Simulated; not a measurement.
System: CaC₂, space group R-3m (No. 166).

Input file:
```
crystal:
  lattice:
    - [1.9120573549, 1.1039268286, 3.8948818454]
    - [-1.9120573549, 1.1039268286, 3.8948818454]
    - [0.0, -2.2078536572, 3.8948818454]
  atoms:
    - { symbol: Ca, position: [0.0, 0.0, 0.0] }
    - { symbol: C, position: [0.553611132, 0.553611132, 0.553611132] }
    - { symbol: C, position: [0.446388868, 0.446388868, 0.446388868] }
kpoints:
  mp_grid: { grid: [6, 6, 6] }
hamiltonian:
  xc: pbesol
scf:
  occupations: { method: fixed }
phonons:
  method: dfpt
  dielectric: true
  qpoints: [[0, 0, 0]]
  rigid_motions: translations
```

Command:
```bash
dft run input.yaml --threads 2 --pin off --max-ram 2211MiB --backend cpu --events-out ev --progress --plain --runs-dir out
```

Computed with an electronic-structure code: Born effective charges by linear response at the zone centre, in units of the proton charge, Cartesian axes of the given cell; DFT, PBEsol, plane waves, PAW. Level: PBEsol, no spin polarisation.

- periodic directions: 3
- potentials: PAW
- wave cutoff: 420 eV
- k mesh: 6×6×6

Predict the mean Born effective charge of each atom. The cases: Ca; C 1; C 2.

The largest in size is that of Ca, 2.37 e, and the charges add up to 0.00 e. The diagonal components of each atom differ by at most 0.14 e.

```json
{"atom": "Ca", "mean Born effective charge (e)": "2.37", "Born charge xx (e)": "2.319", "Born charge zz (e)": "2.462"}
{"atom": "C 1", "mean Born effective charge (e)": "-1.18", "Born charge xx (e)": "-1.159", "Born charge zz (e)": "-1.231"}
{"atom": "C 2", "mean Born effective charge (e)": "-1.18", "Born charge xx (e)": "-1.159", "Born charge zz (e)": "-1.231"}
```

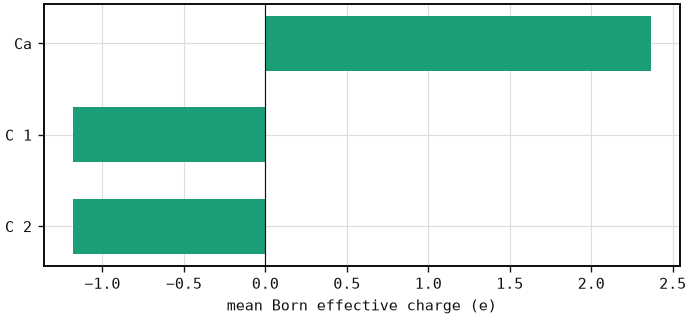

Time and hardware: the PBEsol phonon run behind this took 39 s on 2 threads of Arm Neoverse N1, with a peak memory of 0.48 GiB. The host was shared with other jobs. The program was a development build.
